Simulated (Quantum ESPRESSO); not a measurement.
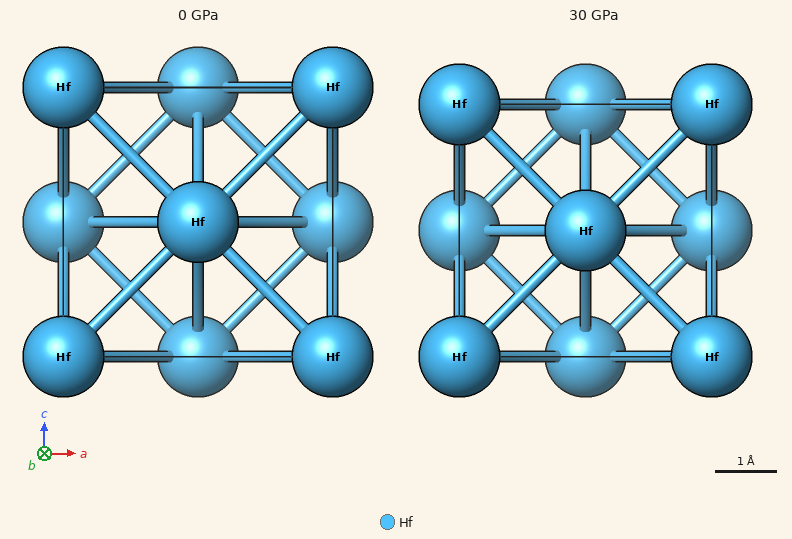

Crystalline Hf (set up in Fm-3m), relaxed (cell and atoms) at several target pressures. The picture shows the first and the last member. Style: ball-and-stick. Shown: the conventional cell (4 times the calculation's cell), along the b axis. Lengths and directions refer to the drawn axes.

Computed with Quantum ESPRESSO 7.5: PBEsol, GBRV 1.5 PBEsol. Set-up: plane-wave cutoff 707.5 eV; k-point mesh 10 × 10 × 10; occupations fermi-dirac; smearing width 0.05 eV; no spin polarisation.

```csv
pressure (GPa),volume (Å³/atom),a (Å)
0,21.618,4.422
2,21.249,4.397
5,?,?
10,20.007,4.309
20,18.782,4.220
30,17.789,4.144
```

> Estimate the missing row from the others, and compare with the calculation.

Murnaghan's form V = V₀(1 + B′P/B₀)^(−1/B′), with V₀ = 21.618 Å³ from the row at zero pressure, fits the other rows with B₀ = 116 GPa and B′ = 2.81 (largest miss 0.010 Å³). At 5 GPa it gives 21.618 × (1 + 2.81 × 5/116)^(−1/2.81) = 20.756 Å³ per atom. The calculation gives 20.745 Å³/atom (a = 4.362 Å). The estimate is 0.011 Å³/atom too high. From the first member to the last: Hf–Hf 3.127 → 2.930 Å.

The whole series:

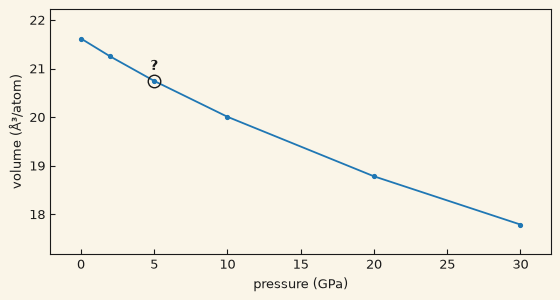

Whether another phase lies lower wasn't checked.

Run times: 6 timed runs behind this (PBEsol cell relaxation) took 29 to 34 s of wall time each (median 31 s), on 2 MPI ranks of Arm Neoverse V1. Launch command: `OMP_NUM_THREADS=1 mpirun -n 2 pw.x -nk 2 -in pw.in > pw.out`. The hosts were shared with other jobs.
